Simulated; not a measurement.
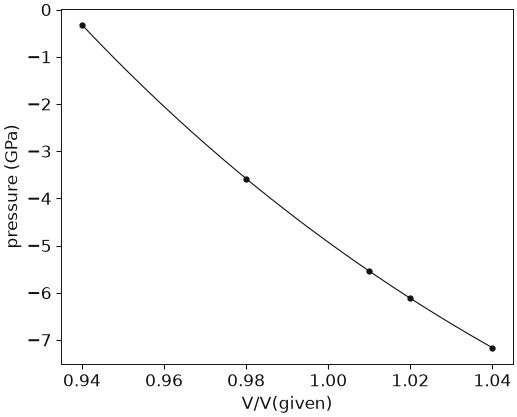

The picture above shows the pressure against V/V(given) for PbF₂, space group Fm-3m (No. 225).

The given structure:
```
CELL_PARAMETERS angstrom
0.00000 2.96990 2.96990
2.96990 0.00000 2.96990
2.96990 2.96990 0.00000
ATOMIC_POSITIONS crystal
Pb 0.00000 0.00000 0.00000
F 0.25000 0.25000 0.25000
F 0.75000 0.75000 0.75000
```

How it was computed, with an electronic-structure code: periodic Kohn-Sham DFT of a crystal at fixed atoms, scaled to the stated factor times the given cell; pressure positive in compression. Level: LDA, no spin-orbit coupling.

```csv
setting,value
method,frozen-core PAW
relativity,scalar
k mesh,7×7×7
occupations,Fermi–Dirac
smearing width,0.03 eV
wave cutoff,420 eV
PAW set,soft_2
```

V(given) is 17.46 Å³/atom.

What does the pressure do across the range?

It falls from −0.322 GPa at V/V(given) 0.94 to −7.166 GPa at 1.04.

Note: PAW files made with PBE; no spin-orbit coupling on heavy atoms; the volumes run don't bracket the minimum of the energy, so any equilibrium value is extrapolated.

Time and hardware: 5 timed runs behind this (inputs of 3 atoms) took 1.4 to 2.1 s of wall time each (median 1.9 s), on one thread of AMD EPYC 9R45 (Zen 5) or Intel Xeon 6975P-C (Granite Rapids). The hosts were shared with other jobs. The program was a development build.
